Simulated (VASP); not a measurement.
**WS2: a changed input and its effect**

System: WS2 (3 atoms in the cell).
Method of the first run: Kohn-Sham DFT of a periodic cell, PBE with D3(BJ), VASP PAW PBE potentials, recommended, no spin polarisation (VASP 6.6.1).

The structure derives from an entry of the Crystallography Open Database. 

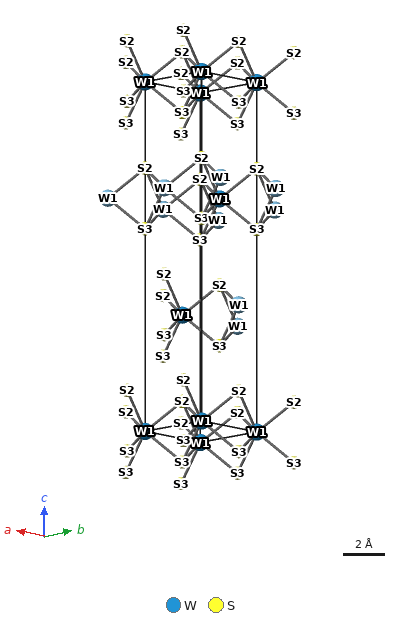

**Figure 1.** The structure (ball-and-stick view of the cell 3 times as large as that of the calculation, set on its symmetry axes, seen at an oblique angle; neighbours outside the cell are drawn fainter; atoms are numbered from 1 in the order of the input). Near neighbours in the crystal (not all of them lie inside the picture): W has 6 S at 2.41 Å; S has 3 W at 2.41 Å.

INCAR, the first run:
```
PREC = Accurate
ENCUT = 520
EDIFF = 1E-6
ISMEAR = 0
SIGMA = 0.1
LREAL = False
LASPH = True
NELM = 100
ALGO = Normal
ISIF = 2
LWAVE = False
LCHARG = False
GGA = PE
IVDW = 12
NBANDS = 20
```

KPOINTS, the first run:
```
regular mesh
0
Gamma
  9 9 9
```

POSCAR, the first run:
```
WS2
1.0
    1.5785185901      0.9113581329      6.0539924565
   -1.5785185901      0.9113581329      6.0539924565
    0.0000000000     -1.8227162658      6.0539924565
W S
1 2
Direct
   -0.0006376611     -0.0006376611     -0.0006376611
    0.7526601181      0.7526601181      0.7526601181
    0.5792775430      0.5792775430      0.5792775430
```

Command:
```bash
cat potpaw_PBE.64/W_sv/POTCAR potpaw_PBE.64/S/POTCAR > POTCAR
mpirun -np 1 vasp_std > vasp.out
```

Hardware: 1 thread of Intel Xeon (Sapphire Rapids), 256 GiB of memory available, shared host.

OSZICAR and lines of OUTCAR (the first run):
```
N       E                     dE             d eps       ncg     rms          rms(c)
DAV:   1     0.200919469880E+03    0.20092E+03   -0.13046E+04  3400   0.129E+03
DAV:   2    -0.145356525529E+02   -0.21546E+03   -0.20841E+03  3940   0.348E+02
DAV:   3    -0.247879588328E+02   -0.10252E+02   -0.10147E+02  4244   0.710E+01
DAV:   4    -0.249300397393E+02   -0.14208E+00   -0.14197E+00  4136   0.909E+00
DAV:   5    -0.249324143970E+02   -0.23747E-02   -0.23746E-02  4172   0.123E+00    0.270E+01
DAV:   6    -0.237764696124E+02    0.11559E+01   -0.62117E+00  3752   0.169E+01    0.111E+01
DAV:   7    -0.236423959114E+02    0.13407E+00   -0.14418E+00  3556   0.678E+00    0.569E+00
DAV:   8    -0.235923762500E+02    0.50020E-01   -0.27158E-01  3948   0.351E+00    0.136E+00
DAV:   9    -0.235916537292E+02    0.72252E-03   -0.11727E-02  4252   0.754E-01    0.580E-01
DAV:  10    -0.235913527028E+02    0.30103E-03   -0.46338E-03  3924   0.470E-01    0.654E-02
DAV:  11    -0.235913107503E+02    0.41952E-04   -0.64551E-04  3792   0.168E-01    0.623E-02
DAV:  12    -0.235913209524E+02   -0.10202E-04   -0.79717E-05  3908   0.676E-02    0.132E-02
DAV:  13    -0.235913249745E+02   -0.40221E-05   -0.12891E-05  3896   0.261E-02    0.694E-03
DAV:  14    -0.235913247497E+02    0.22483E-06   -0.85133E-07  2496   0.600E-03
   1 F= -.24898367E+02 E0= -.24898367E+02  d E =-.170103E-12
[... from OUTCAR:]
  energy without entropy =      -23.59132475  energy(sigma->0) =      -23.59132475
 E-fermi :   8.2216     XC(G=0): -11.0868     alpha+bet :-13.3614
  external pressure =       -2.23 kB  Pullay stress =        0.00 kB
  free  energy   TOTEN  =       -24.8983665118 eV
  energy  without entropy=      -24.8983665118  energy(sigma->0) =      -24.89836651
```

The input of the second run differs as follows (lines with − go, lines with + come):
```diff
-EDIFF = 1E-6
+EDIFF = 1E-7
-SIGMA = 0.1
+SIGMA = 0.02
-ALGO = Normal
+ALGO = Fast
-  9 9 9
+  12 12 12
-    1.5785185901      0.9113581329      6.0539924565
-   -1.5785185901      0.9113581329      6.0539924565
-    0.0000000000     -1.8227162658      6.0539924565
+    1.5785298729      0.9113646470      6.0389207824
+   -1.5785298729      0.9113646470      6.0389207824
+    0.0000000000     -1.8227292940      6.0389207824
-   -0.0006376611     -0.0006376611     -0.0006376611
-    0.7526601181      0.7526601181      0.7526601181
-    0.5792775430      0.5792775430      0.5792775430
+   -0.0006559535     -0.0006559535     -0.0006559535
+    0.7527897859      0.7527897859      0.7527897859
+    0.5791661676      0.5791661676      0.5791661676
```

How does the second run compare with the first run?

With the same functional and potentials, the second run lies 0.07 meV per atom lower (other lines of the input change too). The gap on the mesh goes from 1.07 to 0.93 eV. The pressure goes from −0.22 to −0.01 GPa. The largest force goes from 0.035 to 0.002 eV/Å. The volume per atom goes from 17.42 to 17.38 Å³. The SCF takes 16 iterations against 14. The irreducible k-points go from 85 to 189. The plane waves at Γ go from 1418.0 to 1421.0. On the same kind of shared host the second run took about 2.9 times as long.

OSZICAR and lines of OUTCAR (the second run):
```
N       E                     dE             d eps       ncg     rms          rms(c)
DAV:   1     0.199578004001E+03    0.19958E+03   -0.13093E+04  7560   0.130E+03
DAV:   2    -0.143977309103E+02   -0.21398E+03   -0.20676E+03  8832   0.344E+02
DAV:   3    -0.247736405590E+02   -0.10376E+02   -0.10254E+02  9384   0.708E+01
DAV:   4    -0.249244327448E+02   -0.15079E+00   -0.15067E+00  9096   0.921E+00
DAV:   5    -0.249269422328E+02   -0.25095E-02   -0.25094E-02  9480   0.125E+00    0.270E+01
RMM:   6    -0.237444304272E+02    0.11825E+01   -0.30470E+00  9170   0.106E+01    0.117E+01
RMM:   7    -0.235933644331E+02    0.15107E+00   -0.54160E-01  9569   0.388E+00    0.550E+00
RMM:   8    -0.235914148691E+02    0.19496E-02   -0.27186E-01  9961   0.300E+00    0.965E-01
RMM:   9    -0.235870301195E+02    0.43847E-02   -0.37057E-02  9529   0.142E+00    0.333E-01
RMM:  10    -0.235878785031E+02   -0.84838E-03   -0.93736E-03 10440   0.604E-01    0.911E-02
RMM:  11    -0.235880250658E+02   -0.14656E-03   -0.13397E-03 11210   0.236E-01    0.802E-02
RMM:  12    -0.235879975900E+02    0.27476E-04   -0.19495E-04  9602   0.977E-02    0.117E-02
RMM:  13    -0.235879997666E+02   -0.21766E-05   -0.32929E-05 10481   0.440E-02    0.113E-02
RMM:  14    -0.235880002371E+02   -0.47044E-06   -0.74419E-06 11288   0.195E-02    0.334E-03
RMM:  15    -0.235880005476E+02   -0.31055E-06   -0.14385E-06  9317   0.814E-03    0.344E-03
RMM:  16    -0.235880005688E+02   -0.21171E-07   -0.27037E-07  6753   0.357E-03
   1 F= -.24898576E+02 E0= -.24898576E+02  d E =-.105826E-23
[... from OUTCAR:]
  energy without entropy =      -23.58800057  energy(sigma->0) =      -23.58800057
 E-fermi :   7.9615     XC(G=0): -11.1021     alpha+bet :-13.3945
  external pressure =       -0.07 kB  Pullay stress =        0.00 kB
  free  energy   TOTEN  =       -24.8985758107 eV
  energy  without entropy=      -24.8985758107  energy(sigma->0) =      -24.89857581
```

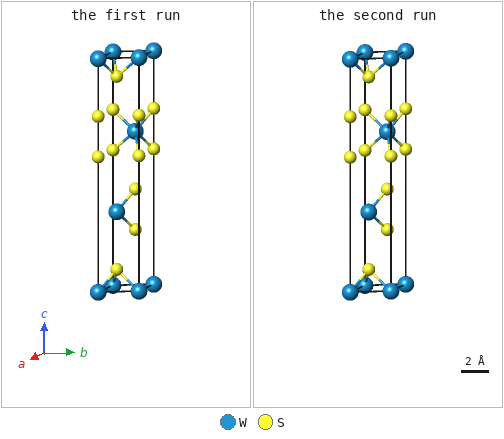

**Figure 2.** The two input geometries at one scale (ball-and-stick view of the cell 3 times as large as that of the calculation, set on its symmetry axes, seen slightly off an axis). No atom moves by more than 0.005 Å relative to the cell. The volume changes by −0.2 %, with a = b stay at 3.157 Å, c 18.162 → 18.117 Å (−0.2 %).

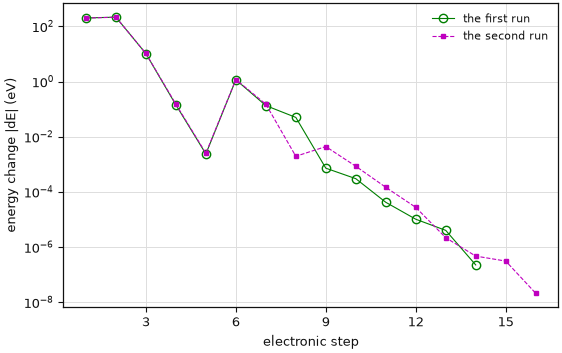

**Figure 3.** Convergence of the two runs: energy change |dE| against the electronic step. The first run takes 14 steps in all, and the second run takes 16.

The two runs side by side:

| quantity | the first run | the second run |
| --- | --- | --- |
| outcome | converged | converged |
| free energy per atom (eV) | −8.2995 | −8.2995 |
| gap on the mesh (eV) | 1.07 | 0.93 |
| pressure (GPa) | −0.22 | −0.01 |
| volume per atom (Å³) | 17.42 | 17.38 |
| largest force (eV/Å) | 0.035 | 0.002 |
| SCF iterations | 14 | 16 |
| irreducible k-points | 85 | 189 |
| plane waves at Γ | 1418 | 1421 |

For both runs: Spin–orbit coupling is left out, which matters for W.

Cost: of two timed runs behind this (PBE+D3(BJ) single point; inputs of 3 atoms), the shorter took 3.8 min of wall time and the longer 11 min, on one MPI rank of Intel Xeon Platinum 8488C (Sapphire Rapids). The machines were shared, so the times are rough.
